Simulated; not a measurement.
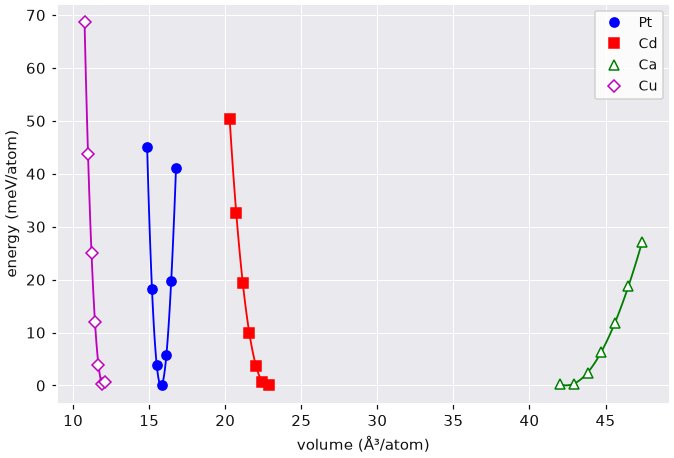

Caption: Energy against volume, with one curve for each element, for Ca, Cd, Cu and Pt (all in space group P6_3/mmc (No. 194)).

Settings that differ: Pt: k mesh 11×11×6; Cd: k mesh 10×10×5; Ca: k mesh 8×8×4; Cu: k mesh 12×12×7.

The fitted equilibrium volumes, smallest first, are Cu 11.984, Pt 15.775, Cd 22.757, Ca 42.419 Å³/atom. The fitted bulk moduli, smallest first, are Ca 17.5, Cd 46.4, Cu 139.6, Pt 242.4 GPa.

Calculation: plane-wave DFT, no spin polarisation; energies at scaled volumes of the given cell, shape and fractions fixed, counted from the fit's minimum, third-order Birch-Murnaghan fit. Level: PBE.

occupations Fermi–Dirac; smearing width 0.05 eV; potentials built-in PAW; wave cutoff 420 eV; density cutoff 1680 eV.

Caveats: spin-orbit coupling left out, heavy elements (Pt); the atomic fractions, and in a volume scan the shape, are frozen while scaling, which makes layered, chain and framework solids too stiff.

Run times: 4 timed runs behind this (PBE equation of state; inputs of 2 atoms) took 4.7 to 21 s of wall time each, on 1 to 2 threads of various Arm Neoverse and Intel Xeon processors. The hosts were shared, so the times are rough. The program was a development build.
